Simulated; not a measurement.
Input

```
crystal:
  lattice:
    - [4.993, 0.0, 0.0]
    - [-2.4965, 4.3240648411, 0.0]
    - [0.0, 0.0, 11.366]
  atoms:
    - { symbol: Ga, position: [0.4504, 0.0, 0.3333333333] }
    - { symbol: Ga, position: [0.0, 0.4504, 0.6666666667] }
    - { symbol: Ga, position: [0.5496, 0.5496, 0.0] }
    - { symbol: As, position: [0.4499, 0.0, 0.8333333333] }
    - { symbol: As, position: [0.0, 0.4499, 0.1666666667] }
    - { symbol: As, position: [0.5501, 0.5501, 0.5] }
    - { symbol: O, position: [0.3995, 0.3085, 0.3808] }
    - { symbol: O, position: [0.6915, 0.091, 0.7141333333] }
    - { symbol: O, position: [0.909, 0.6005, 0.0474666667] }
    - { symbol: O, position: [0.3085, 0.3995, 0.6192] }
    - { symbol: O, position: [0.091, 0.6915, 0.2858666667] }
    - { symbol: O, position: [0.6005, 0.909, 0.9525333333] }
    - { symbol: O, position: [0.399, 0.3035, 0.8755] }
    - { symbol: O, position: [0.6965, 0.0955, 0.2088333333] }
    - { symbol: O, position: [0.9045, 0.601, 0.5421666667] }
    - { symbol: O, position: [0.3035, 0.399, 0.1245] }
    - { symbol: O, position: [0.0955, 0.6965, 0.7911666667] }
    - { symbol: O, position: [0.601, 0.9045, 0.4578333333] }
scf:
  occupations: { method: fixed }
output:
  forces: true
  stress: true
  eigenvalues: true
  write_density: true
  write_potential: true
  elf: true
  volumetric_format: npy
hamiltonian:
  xc: pbesol
basis:
  ecutwfc: 560
kpoints:
  mp_grid: { grid: [4, 4, 3] }
relax:
  f_tol: 0.002
  max_steps: 60
  cell: { stress_tol: 0.01, p_target: 0 }
```

Command:

```sh
dft run input.yaml --threads 8 --pin off --max-ram 24576MiB --backend cpu --events-out ev --progress --plain --runs-dir out
```

Below, planes, directions and counts refer to the conventional cell (a = 5.01 Å, b = 5.01 Å, c = 11.47 Å, α = 90.00°, β = 90.00°, γ = 120.00°).

The fields are those of the relaxed geometry.

Space group P3₁21.

Theory: DFT PBEsol, scalar-relativistic, plane waves, PAW.

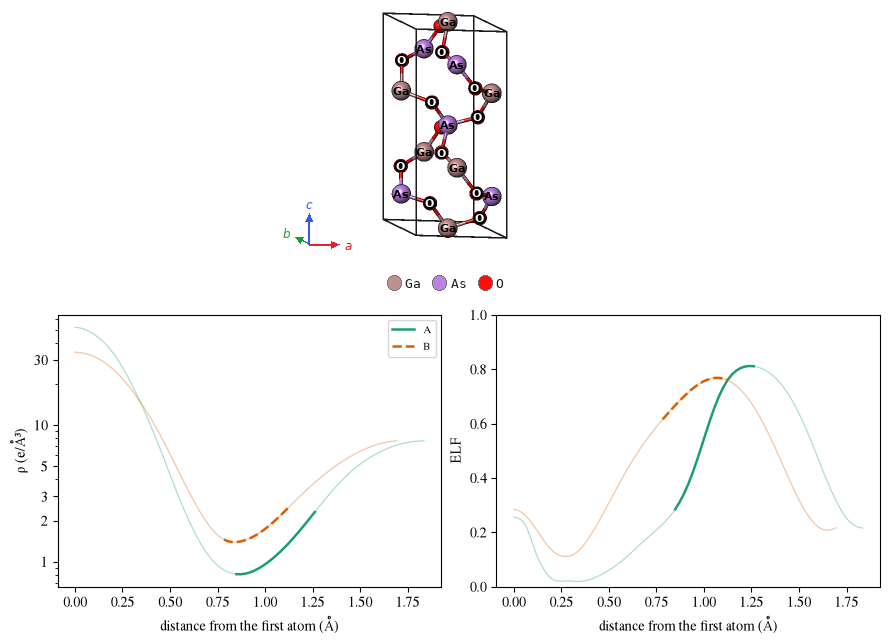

GaAsO$_{4}$. Valence charge density (pseudo) and ELF along straight lines between neighbouring atoms. Thin, pale parts lie inside the atomic spheres. The structure is drawn too.

The density is the valence pseudo-density of a PAW calculation; it isn't the true density close to the nuclei.

> Which curve belongs to which contact (As–O and Ga–O)? The first atom named is at distance zero.

Curve A: Ga–O (1.84 Å): the density is about 0.83 e/Å³ at the midpoint; the ELF peaks at about 0.80 in the valence shell of O, 0.6 Å from its nucleus, and is about 0.40 at the midpoint. Curve B: As–O (1.69 Å): the density is about 1.4 e/Å³ at the midpoint; the ELF peaks at about 0.75 between the atoms (a polar covalent bond).

The PBEsol cell relaxation behind this (18 atoms in its input) took 56 s of wall time on 8 threads of Arm Neoverse V1, with a peak memory of 1.6 GiB. The host was shared with other jobs. The program was a development build.
